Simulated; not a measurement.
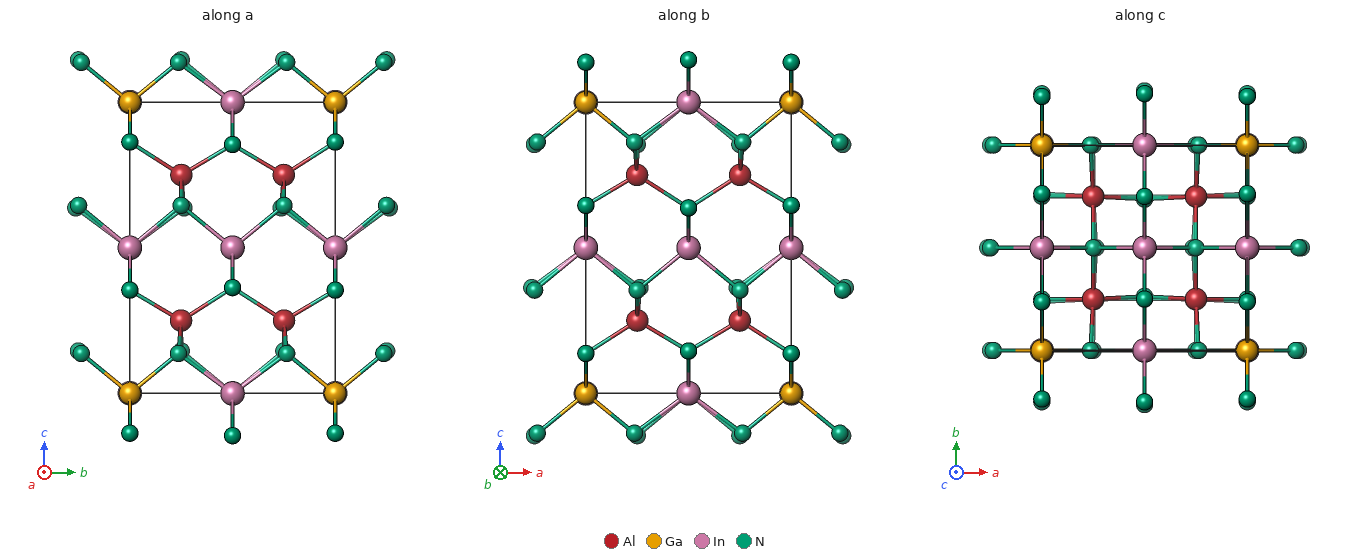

Ball-and-stick representation of a periodic structure, projected along the a axis, along the b axis and along the c axis. One conventional unit cell is outlined, and atoms on its boundary appear in each equivalent place. Some atoms of the next cells are drawn as well.

Cell constants: a = 6.470 Å, b = 6.470 Å, c = 9.171 Å, α = 90.00°, β = 90.00°, γ = 90.00°.

Bonds shown: Al–N up to 2.40 Å, Ga–N up to 2.51 Å, In–N up to 2.65 Å (cut-off distances).

The composition is Al$_{4}$In$_{3}$GaN$_{8}$.

Q: Which Bravais lattice does it have?

A: Body-centred tetragonal.

Q: What does the coordination shell of In look like?

A: Each In has four N in a distorted tetrahedral arrangement at about 2.1 Å.

Q: Give the coordination environment of Ga.

A: Four N in a distorted tetrahedral arrangement at about 2.0 Å.

Q: Describe the connectivity.

A: The bonds build a three-dimensional framework.

The starting point was a structure listed in the Materials Project, with elements exchanged, so it need not be a known form of the compound. A relaxation with the program, DFT LDA, scalar-relativistic, plane waves, PAW gave the geometry drawn.

Timing: the LDA cell relaxation behind this (16 atoms in its input) took 1.7 min (wall time) on 2 threads of AMD EPYC 7R43 (Zen 3), with a peak memory of 0.73 GiB. Command: `dft run input.yaml --threads 2 --pin off --max-ram 5120MiB --backend cpu --events-out ev --progress --plain --runs-dir out`. The host was shared with other jobs. The program was a development build.
